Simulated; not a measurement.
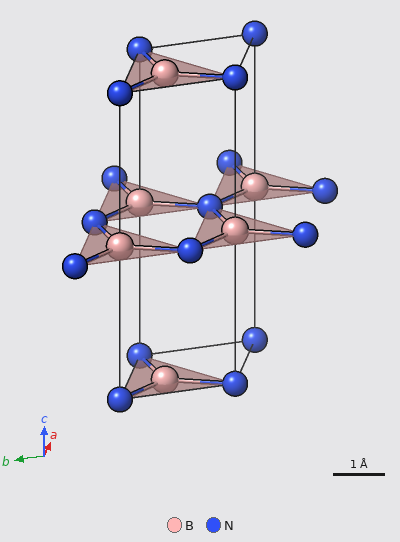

*The structure (polyhedral view of the cell of the calculation, seen at an oblique angle; polyhedra are completed across the faces of the cell).*

# Single-point calculation of BN

BN (P-6m2, 4 atoms in the cell), computed with DFT, LDA, plane waves, PAW, no spin polarisation.

The structure derives from an entry of the Crystallography Open Database. Some settings of this run were made unusual or wrong on purpose.

### Input
```yaml
crystal:
  lattice:
    - [2.4475998109, 0.0, 0.0]
    - [-1.2237999055, 2.1196836145, 0.0]
    - [0.0, 0.0, 6.5236866]
  atoms:
    - { symbol: B, position: [0.0, 0.0, 0.5] }
    - { symbol: B, position: [0.3333333333, 0.6666666667, 0.0] }
    - { symbol: "N", position: [0.0, 0.0, 0.0] }
    - { symbol: "N", position: [0.6666666667, 0.3333333333, 0.5] }
basis:
  ecutwfc: 420
kpoints:
  mp_grid: { grid: [12, 11, 5] }
hamiltonian:
  xc: lda
scf:
  occupations: { method: gaussian, width: 0.02 }
  max_iter: 80
output:
  forces: true
  eigenvalues: true
  stress: true
```

Launch command:
```bash
dft run input.yaml --threads 1 --pin off --max-ram 1331MiB --backend cpu --events-out ev --progress --plain --runs-dir out
```

### What the program printed
```
Warning: crystal.symmetry: narrowed to the stabiliser of the k-point mesh — unitary ops 12 → 2; excluded 10 operations that carry a point of the 12×11×5 mesh (shift [0, 0, 0]) off the mesh (the run samples exactly the mesh kpoints.mp_grid names, as under crystal.symmetry.detect: false, and its converged state has the mesh's symmetry, not the crystal's; ε∞, the Born charges and the force constants of a linear response (`dielectric:` by the response, `phonons.method: dfpt`) are averaged over those of the crystal's operations that the state keeps within a tolerance, where `mesh_tensors`, `unaveraged_element` or `gamma_mean_max_change_ev_ang2` stands beside them; a row that `dielectric.field_direction` solves alone is averaged likewise, with nothing beside; a Γ-centred mesh of equal divisions is mapped onto itself by every operation and keeps the whole group, as does a half-shifted one under kpoints.further_shifts: images)
Engine: dft, x86_64-unknown-linux-gnu
Pseudopotentials: kind: paw
Pseudopotential: B, paw, valence charge 3, recommended cutoff 420 eV (normal), B.paw
Pseudopotential: N, paw, valence charge 5, recommended cutoff 420 eV (normal), N.paw
Functional definition: SPW92
  exchange = slater_x
  correlation = pw_c
Crystal: 4 atoms, lattice volume = 33.846 Å³
Basis set: ecut = 420 eV, 639 PW (Γ)
Bands: 12, of which v1, the nominal top of the filled ones, is band 8 counted from 1 (7 counted from 0)
Symmetry: 2 space group operations
k-points: 201 of 660 (time reversal used)
Non-local potential: B, projectors of the file, l = 0: 2, l = 1: 2, l = 2: 1
Non-local potential: N, projectors of the file, l = 0: 2, l = 1: 2, l = 2: 1
PAW form: soft (Blöchl's): semilocal exchange-correlation on the pseudo side does not see the compensation charge
PAW frozen core: B, regenerated for the run's functional, and the local potential with it (the file was generated under x = pbe(κ = 0.804, μ = 0.2195149727645171), c = pbe(β = 0.06672455060314922))
PAW frozen core: N, regenerated for the run's functional, and the local potential with it (the file was generated under x = pbe(κ = 0.804, μ = 0.2195149727645171), c = pbe(β = 0.06672455060314922))
PAW one-centre angular grid: B, 110 points (default); XC on 64 Gauss nodes
PAW one-centre angular grid: N, 110 points (default); XC on 64 Gauss nodes
Initial density: superposition of atomic densities (neutral atoms: chi_scale 0, normalization atom), corrected by the library's trained network
Initial wavefunctions: pseudopotential atomic-orbital guess
Functional: x = slater, c = lda
SCF iter   1: F=—  HF=-1052.632809 eV  |F-HF|=—  |Δ(HF+E_count)|=         —  Δρ=8.69e-3  dr2=2.46e-2  ethr=1.77e-3  ⟨swp⟩=6.2  Hψ=14894  notcnv=0
preconditioner: auto → none  [insulator: Δε(μ)=4.239 eV  Ē_g=16.130 eV  σ=0.020 eV  W_gap=1.00  n_scr=4 (ndim 8)  ℏωp=25.5 eV  f_vac=0.000  D(μ)=0.00/eV (n_scr^D=0)  ε∞_Penn≈3.5]
SCF iter   2: F=—  HF=-1052.626367 eV  |F-HF|=—  |Δ(HF+E_count)|=   6.44e-3  Δρ=4.06e-3  dr2=2.42e-3  ethr=1.53e-4  ⟨swp⟩=2.8  Hψ=6211  notcnv=0
SCF iter   3: F=—  HF=-1052.625637 eV  |F-HF|=—  |Δ(HF+E_count)|=   7.30e-4  Δρ=1.52e-3  dr2=3.23e-4  ethr=1.51e-5  ⟨swp⟩=2.1  Hψ=4492  notcnv=0
SCF iter   4: F=—  HF=-1052.625559 eV  |F-HF|=—  |Δ(HF+E_count)|=   7.79e-5  Δρ=2.59e-4  dr2=1.08e-5  ethr=2.02e-6  ⟨swp⟩=1.0  Hψ=2436  notcnv=0
SCF iter   5: F=—  HF=-1052.625559 eV  |F-HF|=—  |Δ(HF+E_count)|=   3.87e-7  Δρ=5.05e-5  dr2=6.06e-7  ethr=6.76e-8  ⟨swp⟩=2.2  Hψ=3877  notcnv=0
SCF iter   6: F=-1052.625559 eV  HF=-1052.625559 eV  |F-HF|=1.76e-9  |Δ(HF+E_count)|=   1.38e-7  Δρ=1.40e-5  dr2=2.41e-8  ethr=6.25e-10  ⟨swp⟩=5.7  Hψ=11614  notcnv=0
SCF 1 converged in 6 iterations: F = -1052.625559 eV  dr2 = 2.41e-8
  greatest PAW one-centre occupation: 0.799 electrons in one spin orbital (limit 2), on the N atom at site 2 (counted from 0), in its partial waves of l = 0
```

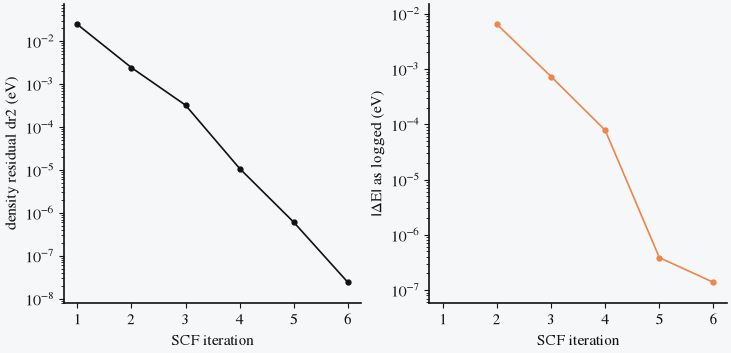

*Convergence of the self-consistent field: density residual dr2 and size of the energy change against the SCF iteration.*

The residual falls at every step.

```
SCF converged after 6 iterations
Free energy (F): -1052.625559 eV
Harris-Foulkes:  -1052.625559 eV  (|F-HF|=1.76e-9)
Internal energy: -1052.625559 eV  (E = F + TS)
E sigma→0 (E₀):  -1052.625559 eV
Fermi energy:    7.260447 eV
--- Per-component energies (eV) ---
  E_band       = -34.759767
  E_kinetic    = 372.719277
  E_local      = -691.124191  (includes V_loc(G=0)·N_el)
  E_nonlocal   = 121.398484
  E_hartree    = 220.586228
  E_xc         = -183.766984
  E_vxc        = -229.213903  (∫ρ·V_xc dr)
  E_paw        = -384.405418  (= ΣΔE_a)
  E_vpaw       = -49.711030  (= ΣTr[D̂ρ^β])
  E_aug_tail   = 0.000188  (compensation charges beyond the density's cutoff)
  E_ewald      = -508.284900
  E_core_change = 0.251757  (= ΣΔE_core)
  E_smearing   = -0.000000  (= −TS)
  E_closure    = 0.000000  (closes the sum)
  Σ components = -1052.625559   (vs F -1052.625559, Δ=0.00e0)
--- Forces (eV/Å), atoms counted from 1 ---
  atom   1  B      0.00001295    -0.00001407     0.00000000
  atom   2  B      0.00001302    -0.00000921     0.00000000
  atom   3  N     -0.00001343     0.00000257     0.00000000
  atom   4  N     -0.00001227     0.00002016     0.00000000
  max |Σ_I F_I| component: 5.52e-7 eV/Å
--- Stress (GPa, compression-positive) ---
       20.227951      -0.001126       0.000000
       -0.001126      20.228320       0.000000
        0.000000       0.000000      -0.304338
  P = ⅓ Tr σ = 13.3840 GPa (133.840 kbar)
--- Band table (eV; the first three rows and the last of 201) ---
  k-point 0: bands = ["-12.9638", "-12.5990", "-1.6848", "0.6513", "3.7660", "3.7660", "3.8799", "3.8799", "10.0889", "15.4798", "17.0951", "17.0951"]
  k-point 1: bands = ["-12.9344", "-12.6331", "-1.5021", "0.3682", "3.7663", "3.7663", "3.8794", "3.8794", "10.5883", "14.8854", "17.1000", "17.1000"]
  k-point 2: bands = ["-12.8627", "-12.7121", "-0.9967", "-0.2881", "3.7673", "3.7673", "3.8793", "3.8793", "11.8656", "13.4722", "17.1094", "17.1094"]
  k-point 200: bands = ["-9.5378", "-9.4223", "-4.0277", "-3.9180", "0.6625", "0.7730", "3.8998", "4.1655", "9.6550", "10.0303", "15.7818", "15.8976"]
```

### What the run reported

| quantity | value |
| --- | --- |
| outcome | converged |
| space group (tolerance 0.01 Å) | P-6m2 (187) |
| electrons treated | 16 |
| free energy | −1052.6256 eV |
| Fermi energy | 7.260 eV |
| gap on the k-point mesh | 4.32 eV |
| pressure | 13.38 GPa |
| largest force (length of the vector) | under 0.001 eV/Å |
| hardware | 1 thread of an x86-64 CPU, shared host |
| wall time | 4.9 s |
| peak memory | 0.45 GiB |

### Remarks

A setting was made wrong on purpose: a mesh that breaks the symmetry (`kpoints.mp_grid.grid`). It hardly changed the energy here: the run converged to that of the sound run within 1 meV per atom. The program warns: the k-point mesh lowers the symmetry that the run can use.
